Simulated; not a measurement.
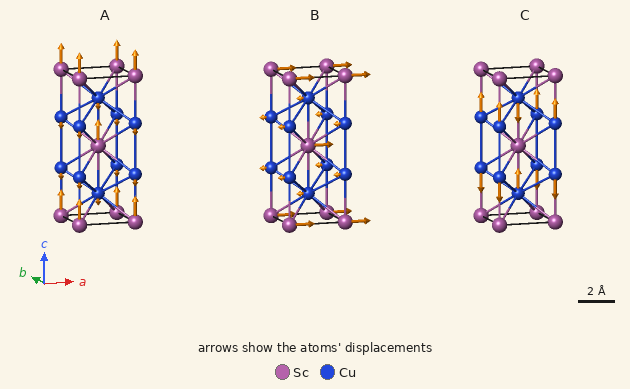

Modes of crystalline ScCu2, space group I4/mmm (No. 139), at the zone centre (one member of each degenerate set). Displacements are drawn as orange arrows; their common scale and sign are arbitrary. Style: ball-and-stick. Shown: the conventional cell (2 times the calculation's cell), slightly off an axis. Lengths and directions refer to the drawn axes.

All numbers below come from DFT PBE, scalar-relativistic, plane waves, PAW.

The frequencies depend somewhat on the k-mesh and the smearing.

Q: Give the symmetry species and the selection rules of each.

A: A is A₂u, infrared-active by symmetry (251 cm⁻¹). B is E_u, infrared-active by symmetry (213 cm⁻¹). C is A₁g, Raman-active by symmetry (159 cm⁻¹). The crystal has a centre of inversion, so no mode is both. In a metal the free carriers screen the infrared response.

The PBE phonon run behind this took 24 min (wall time) on one thread of Intel Xeon Platinum 8488C (Sapphire Rapids), with a peak memory of 2.1 GiB. The host was shared, so the time is rough. The program was a development build.
